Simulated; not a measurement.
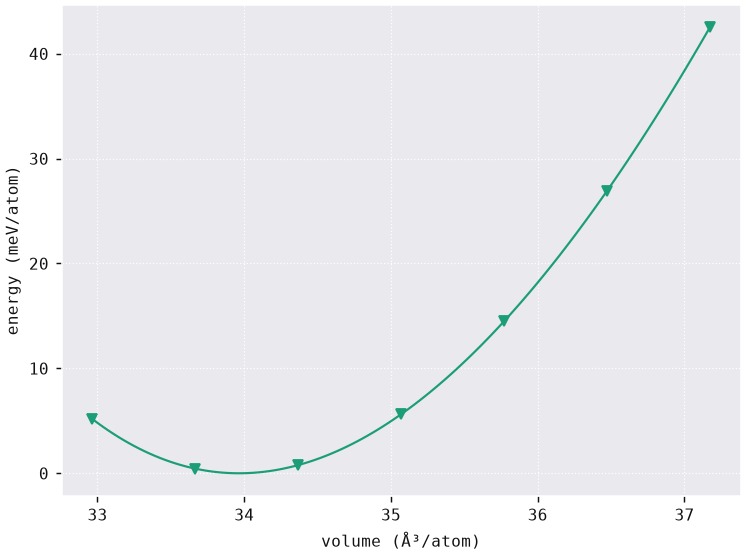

The plot gives the computed energy against volume for Bi, space group R-3m (No. 166).

Structure:
```cif
data_structure
_symmetry_space_group_name_H-M 'P 1'
_symmetry_Int_Tables_number 1
_cell_length_a 4.7290
_cell_length_b 4.7290
_cell_length_c 4.7290
_cell_angle_alpha 57.304
_cell_angle_beta 57.304
_cell_angle_gamma 57.304
_cell_volume 70.14
loop_
_atom_site_label
_atom_site_type_symbol
_atom_site_fract_x
_atom_site_fract_y
_atom_site_fract_z
_atom_site_occupancy
Bi1 Bi 0.76600 0.76600 0.76600 1
Bi2 Bi 0.23400 0.23400 0.23400 1
```

How it was computed, with an electronic-structure code: plane-wave DFT, no spin polarisation; energies at scaled volumes of the given cell, shape and fractions fixed, counted from the fit's minimum, third-order Birch-Murnaghan fit. Level: LDA.

```csv
setting,value
k mesh,7×7×7
occupations,Fermi–Dirac
smearing width,0.05 eV
potentials,built-in PAW
wave cutoff,420 eV
density cutoff,1680 eV
```

This calculation gives: equilibrium volume 33.96 Å³/atom and bulk modulus 53.3 GPa.

Now the level changes from LDA to PBE. Predict the effect.

The equilibrium volume rises from 33.96 to 36.64 Å³/atom (+7.9 %) and the bulk modulus falls from 53.3 to 43.3 GPa (−19 %). As usual, the local density approximation binds more tightly than this gradient-corrected functional.

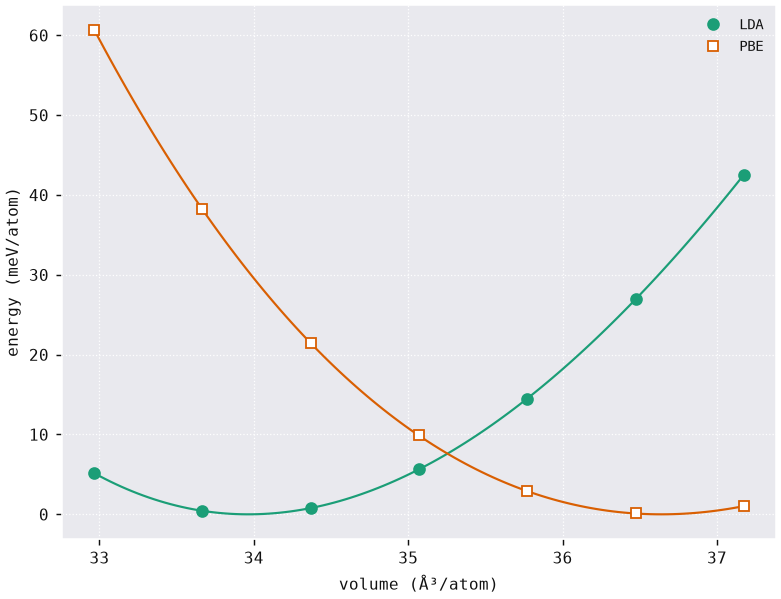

The two results together.

For both, limits of the calculation: spin-orbit coupling left out, heavy elements; the atomic fractions, and in a volume scan the shape, are frozen while scaling, which makes layered, chain and framework solids too stiff.

V0 and the bulk modulus come from third-order Birch–Murnaghan fits.

Wall times with 2 atoms in the input: PBE single point (7 runs), 1.6 to 2.7 s each on 2 threads; LDA single point (7 runs), 2.7 to 3.6 s each on one thread; PBE equation of state, 14 s on 2 threads; LDA equation of state, 22 s on one thread. They ran on Intel Xeon Platinum 8488C (Sapphire Rapids) or Intel Xeon at 2.3 GHz. The times give a sense of scale, and aren't a controlled comparison. The hosts were shared, so the times are rough. The program was a development build.
